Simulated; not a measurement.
System: AlGaN₂, space group P-4m2 (No. 115).

Starting cell:
```
CELL_PARAMETERS angstrom
-3.11529 0.00000 0.00000
0.00000 -3.11529 0.00000
0.00000 0.00000 13.15299
ATOMIC_POSITIONS crystal
Al 0.50000 0.50000 0.12337
Al 0.50000 0.50000 0.45670
Al 0.50000 0.50000 0.79003
Ga 0.00000 0.00000 0.29003
Ga 0.00000 0.00000 0.62337
Ga 0.00000 0.00000 0.95670
N 0.50000 0.00000 0.20338
N 0.50000 0.00000 0.53672
N 0.50000 0.00000 0.87005
N 0.00000 0.50000 0.04335
N 0.00000 0.50000 0.37668
N 0.00000 0.50000 0.71002
```

How it was computed, with an electronic-structure code: rigid opening of a crystal across a plane by lengthening cell vector c along the normal, one cut a cell, unrelaxed, by plane-wave density functional theory with PAW datasets, free energies less that of the undisturbed cell; scalar-relativistic. Level: LDA, no spin polarisation.

```tsv
setting	value
wave cutoff	420 eV
k mesh	7×7×2
occupations	Gaussian
smearing width	0.05 eV
k shift	(0, 0, 0) (mesh steps)
start	relaxed
height of the cut	0 (fraction of cell vector c)
```

Predict the separation energy and traction against opening. The opening takes the values −0.30, −0.15, 0.00, 0.25, 0.50, 0.75, 1.00, 1.50, 2.00, 3.00, 4.50, 6.00 Å.

The energy levels off at about 10300 mJ/m², the work of separating the two rigid halves, or 5140 mJ/m² for each new face on average. The energy rises on both sides of the starting structure, which is therefore the lowest of these points. The separation energy is 1128.0 mJ/m² at opening −0.30 Å and 10277.7 mJ/m² at 6.00 Å; the lowest computed point is at opening 0.00 Å (0.0 mJ/m²). The traction goes from −77 GPa at opening −0.30 Å to 0 GPa at 6.00 Å, not monotonically, with a high of 77 GPa at 0.75 Å.

```csv
opening (Å),separation energy (mJ/m²),traction (GPa)
-0.30,1128.0,-77
-0.15,271.7,-37
0.00,0.0,0
0.25,636.4,47
0.50,2182.9,73
0.75,4103.8,77
1.00,5839.2,62
1.50,8252.5,33
2.00,9320.3,14
3.00,10056.8,3
4.50,10235.4,0
6.00,10277.7,0
```

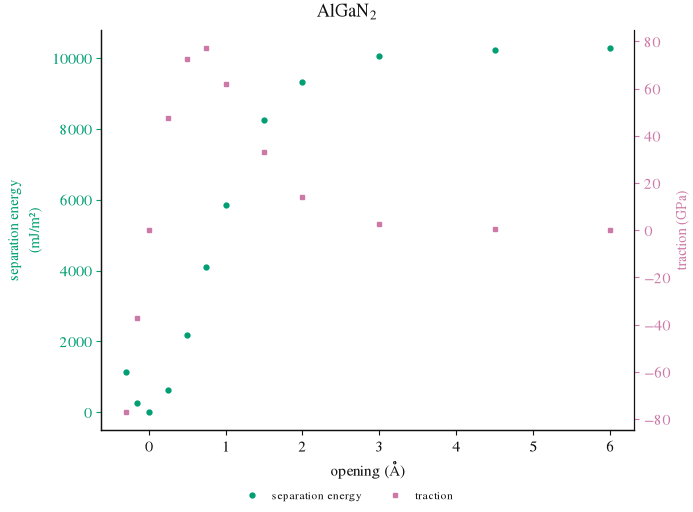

Caveats: gap closes along the scan on a mesh chosen for the insulator; no spin polarisation, a magnetic state may lie lower; odd k mesh can miss points on the zone edge.

Time and hardware: 12 of the runs behind this (LDA single point; inputs of 12 atoms) took 15 to 47 s of wall time each (median 23 s), on 2 threads of Intel Xeon at 2.5 GHz (Skylake/Cascade Lake). Launch command: `dft run input.yaml --threads 2 --pin off --max-ram 5120MiB --backend cpu --events-out ev --progress --plain --runs-dir out`. The hosts were shared with other jobs. The program was a development build.
